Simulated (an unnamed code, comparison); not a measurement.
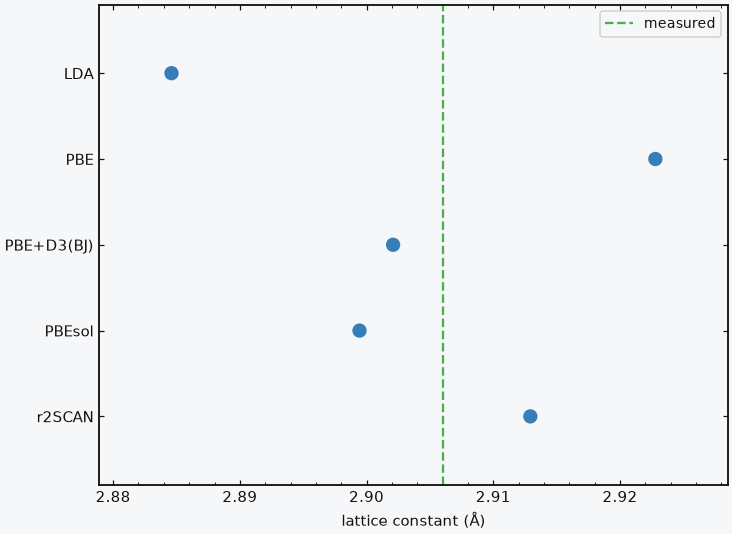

How it was computed, with the unnamed code: density functional and related methods for the ideal system with static nuclei, beside a published experiment.

Lattice constant a (P-6m2, standard setting) by several levels of theory beside the measured value for WC (hexagonal WC), space group P-6m2 (No. 187).

The measurement: X-ray diffraction; polycrystalline pellet, spark plasma sintered, 99.996 wt% purity.

Settings: LDA: 420 eV, k mesh 18×18×14, own relaxed cell; PBE: 420 eV, k mesh 18×18×14, own relaxed cell; PBE+D3(BJ): 420 eV, k mesh 18×18×14, own relaxed cell; PBEsol: 420 eV, k mesh 18×18×16, own relaxed cell; r2SCAN: 500 eV, k mesh 18×18×14, own relaxed cell.

The measured value is 2.906 Å. Nearest: PBE+D3(BJ). From nearest to farthest: PBE+D3(BJ) 2.902 (−0.1 %); PBEsol 2.899 (−0.2 %); r2SCAN 2.913 (+0.2 %); PBE 2.923 (+0.6 %); LDA 2.885 (−0.7 %) (values in Å). The measurement lies within the span of the levels: LDA falls short and PBE overshoots, the usual pattern of over- and underbinding.

Keep in mind: about the measurement and the calculation: same hexagonal cell length of the same phase; measured presumably at room temperature, computed with static nuclei; runs made as convergence tests (coarser mesh, lower cutoff, thinner slab) are left out here.

Notes kept with the whole set of runs made for this paper; some concern runs or levels that aren't shown here:
- Warning in the output of PBE, cutoff lowered to 240 eV probe on 9×9×6, PBE, cutoff lowered to 240 eV relax on 18×18×14, PBE, cutoff lowered to 240 eV tightm on 18×18×14: Warning: basis.ecutwfc = 240 eV is below the records' recommended 420 eV, and the density's cutoff is lower with it unless basis.ecutrho_ratio is high enough to keep the records' density cutoff: compare with a run at a higher cutoff
- Cells, moduli and phonons were computed without spin-orbit coupling.
- The levels marked 'coarse k mesh' or 'cutoff lowered' are unconverged on purpose, to show what the saving costs.
- The runs used are flagged as follows: the cutoff lies below the one recommended for the datasets (PBE, cutoff lowered to 240 eV probe on 9×9×6, PBE, cutoff lowered to 240 eV relax on 18×18×14, PBE, cutoff lowered to 240 eV tightm on 18×18×14).
- The levels differ in their occupations: smearing of 0.15 eV for PBE, coarse k mesh, PBE, cutoff lowered to 240 eV, LDA, PBE, PBEsol, r2SCAN; smearing of 0.1 eV for PBE+D3(BJ).

Timing: 16 of the runs behind this (unnamed code; inputs of 2 atoms) needed 0.82 to 84 s of wall time each (median 23 s), on 1 to 2 threads of various Arm Neoverse and Intel Xeon processors (where recorded). For example: PBEsol single point, 0.82 s on one thread; PBE single point (2 runs), 1.5 to 2.5 s each on one thread; PBE cell relaxation (5 runs), 9.5 to 81 s each on one thread; PBE+D3(BJ) cell relaxation, 31 s on one thread; LDA cell relaxation (3 runs), 18 to 46 s each on one thread; r2SCAN cell relaxation, 84 s on one thread. Launch command of the longest: `dft run input.yaml --threads 1 --pin off --max-ram 2560MiB --backend cpu --events-out ev --progress --plain --runs-dir out`. Each time covers all that its run computed. Some hosts were shared with other jobs. The unnamed code was a development build.
